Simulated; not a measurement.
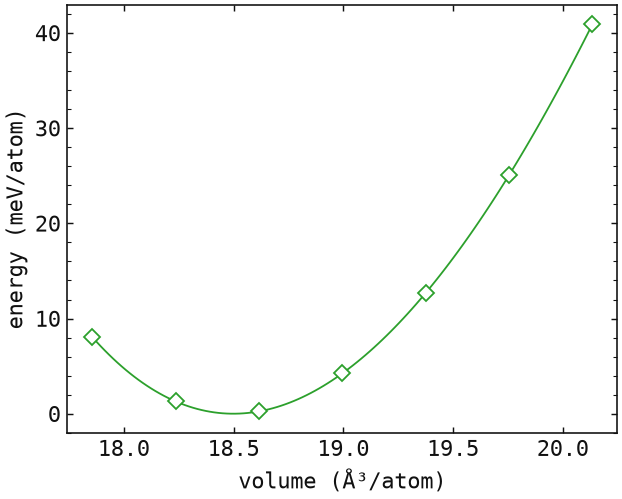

The figure shows the energy against volume for CaAs₂Pd₂, space group I4/mmm (No. 139).

Starting cell:
```
CELL_PARAMETERS angstrom
-2.15490 2.15490 5.11336
2.15490 -2.15490 5.11336
2.15490 2.15490 -5.11336
ATOMIC_POSITIONS crystal
Pd 0.25000 0.75000 0.50000
Pd 0.75000 0.25000 0.50000
As 0.62025 0.62025 0.00000
As 0.37975 0.37975 0.00000
Ca 0.00000 0.00000 0.00000
```

How it was computed, with an electronic-structure code: plane-wave DFT, no spin polarisation; energies at scaled volumes of the given cell, shape and fractions fixed, counted from the fit's minimum, third-order Birch-Murnaghan fit. Level: PBEsol.

- k mesh: 9×9×9
- occupations: Fermi–Dirac
- smearing width: 0.05 eV
- potentials: built-in PAW
- wave cutoff: 420 eV
- density cutoff: 1680 eV

> Give the fitted equation-of-state parameters.

A third-order Birch–Murnaghan fit gives V0 = 18.50 Å³/atom, B0 = 108 GPa and B′ = 5.1.

Keep in mind: the atomic fractions, and in a volume scan the shape, are frozen while scaling, which makes layered, chain and framework solids too stiff.

Time and hardware: the PBEsol equation of state behind this (5 atoms in its input) took 60 s (wall time) on 2 threads of Arm Neoverse V2. The host was shared, and the program was a development build.
